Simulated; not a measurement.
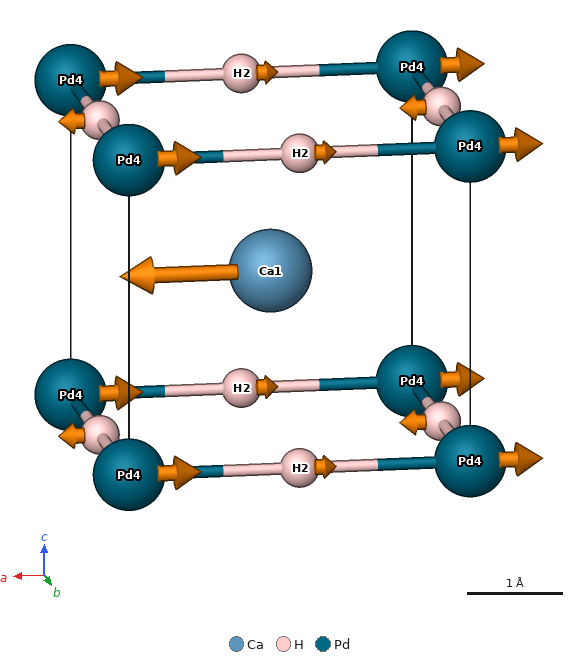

The lowest optical mode of crystalline CaH2Pd, space group P4/mmm (No. 123), at the zone centre. Displacements are drawn as orange arrows; their common scale and sign are arbitrary. The picture is a ball-and-stick view of the cell of the calculation, seen from a free direction. Only the shorter bonds are drawn.

Level of theory: DFT LDA, scalar-relativistic, plane waves, PAW.

The input:
```yaml
crystal:
  lattice:
    - [3.6445471087, 0.0, 0.0]
    - [0.0, 3.6445471087, 0.0]
    - [0.0, 0.0, 3.4064775131]
  atoms:
    - { symbol: Ca, position: [0.5, 0.5, 0.5] }
    - { symbol: H, position: [0.5, 0.0, 0.0] }
    - { symbol: H, position: [0.0, 0.5, 0.0] }
    - { symbol: Pd, position: [0.0, 0.0, 0.0] }
basis:
  ecutwfc: 420
kpoints:
  mp_grid: { grid: [12, 12, 12] }
hamiltonian:
  xc: lda
scf:
  occupations: { method: fermi_dirac, width: 0.15 }
output:
  eigenvalues: true
phonons:
  method: dfpt
  eigenvectors: true
```

Launched with:
```bash
dft run input.yaml --threads 1 --pin off --max-ram 3072MiB --backend cpu --events-out ev --progress --plain --runs-dir out
```

The frequencies depend somewhat on the k-mesh and the smearing.

> Is this crystal at a minimum with respect to the drawn distortion?

Yes: this softest mode has a real frequency, and so have all others here. That speaks for this wave vector alone: the rest of the zone isn't judged here. This is the E_u mode (doubly degenerate; one member of the set is drawn) at 161 cm⁻¹, the lowest optical level, infrared-active by symmetry. All motion is along a; the kinetic energy is shared as Ca 73 %, Pd 27 %. In this calculation the crystal has no gap, so free carriers would screen its infrared response.

Timing: the LDA phonon run behind this needed 3.7 min on one thread of Arm Neoverse V1, with a peak memory of 1.1 GiB. The host was shared, so the time is rough. The program was a development build.
